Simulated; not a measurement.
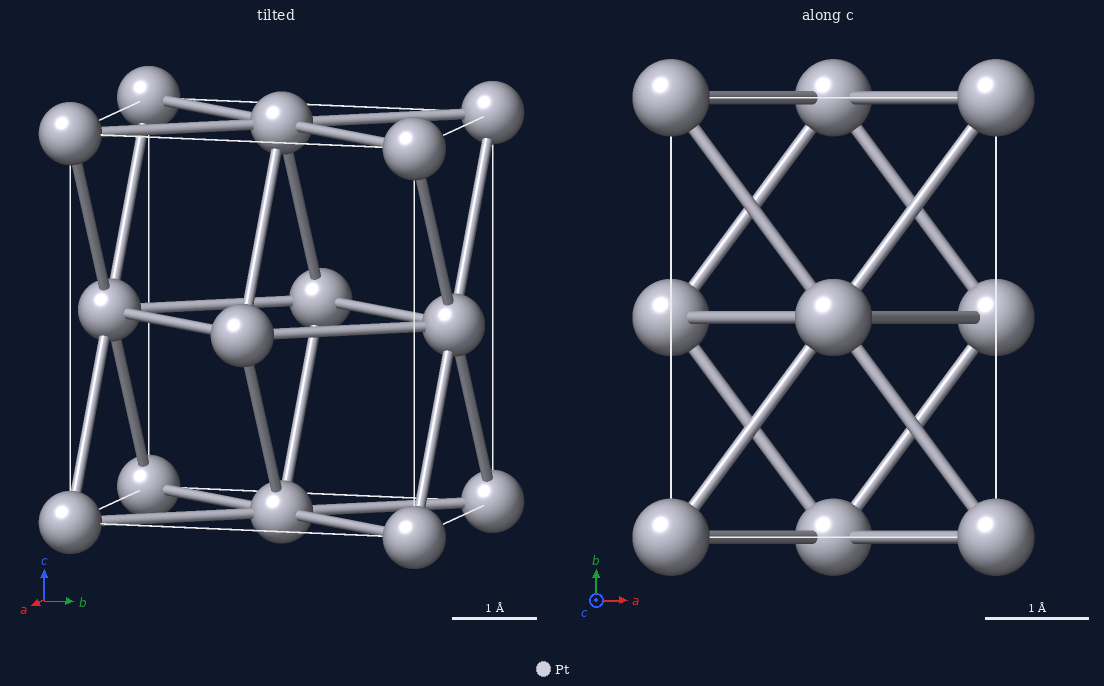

The image is a ball-and-stick drawing of a crystal, viewed slightly off an axis and along the c axis. The edges of the conventional unit cell are marked.

Cell constants: a = 3.17 Å, b = 4.28 Å, c = 4.68 Å, α = 90.00°, β = 90.00°, γ = 90.00°.

The composition is Pt.

### What lattice type does the structure have?

Face-centred orthorhombic.

### Name the space group.

Fmmm (No. 69), with Pt on 4a.

### Is the bonded network molecular, chain-like, layered or three-dimensional?

The bonds build a three-dimensional framework.

The structure comes from a structure listed in the Materials Project. The cell was then strained or its atoms displaced on purpose. An electronic-structure calculation with the program was run on it.

At this level of theory the run's own cell isn't at rest (stretched, at -8 GPa), so its distances can differ from those at equilibrium, the more so the softer the solid.

The PBEsol single point behind this took 17 s of wall time on one thread of Intel Xeon Platinum 8259CL (Skylake/Cascade Lake), with a peak memory of 0.62 GiB. The host was shared, and the program was a development build.
